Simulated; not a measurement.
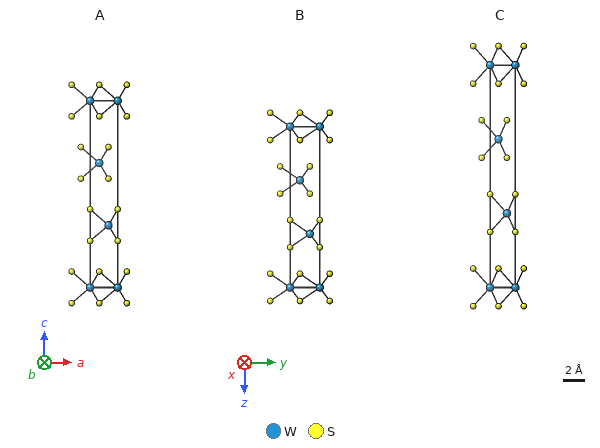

Energy scan for crystalline WS2 (R3m), in which the ratio of the cell's length along z to its lengths across, counted as 1 for the reference, is changed at fixed volume (a c/a path), with the atoms kept at their fractional coordinates. x, y and z are the Cartesian axes of the input. Style: ball-and-stick. Shown: the conventional cell (3 times the calculation's cell), along the b axis. Lengths and directions refer to the drawn axes.

These are results of DFT PBEsol, scalar-relativistic, plane waves, PAW, not measurements. (plane-wave cutoff 650 eV; k-point mesh 12 × 12 × 12; occupations gaussian; smearing width 0.05 eV; no spin polarisation). Energies (free energies at the smearing named) are counted from the cell as listed in its source, which wasn't relaxed.

Q: Order these geometries by energy, lowest first.

A: Lowest first: A (the relative ratio 1.00, 0 meV/atom), B (the relative ratio 0.80, 313 meV/atom), C (the relative ratio 1.30, 487 meV/atom). Over the whole scan: the lowest computed point lies at the relative ratio 1.00 (0 meV/atom). The unrelaxed reference is under a pressure of −0.6 GPa. The distortion keeps the space group R3m. At the relative ratio 1.30 the cell of the drawing goes a 3.158 → 2.894 Å, b 3.158 → 2.894 Å, c 18.490 → 22.024 Å. The band gap on the mesh, 0.97 eV in the reference, closes at 0.80, 0.85, 1.30.

Limits of the set-up: without a dispersion correction the spacing of layers or molecules that only dispersion holds together is unreliable.

Cost: 9 of the runs behind this (PBEsol single point; inputs of 3 atoms) took 33 to 54 s of wall time each (median 40 s), on one thread of Arm Neoverse V1. Launch command: `dft run input.yaml --threads 1 --pin off --max-ram 2560MiB --backend cpu --events-out ev --progress --plain --runs-dir out`. The hosts were shared, so the times are rough. The program was a development build.
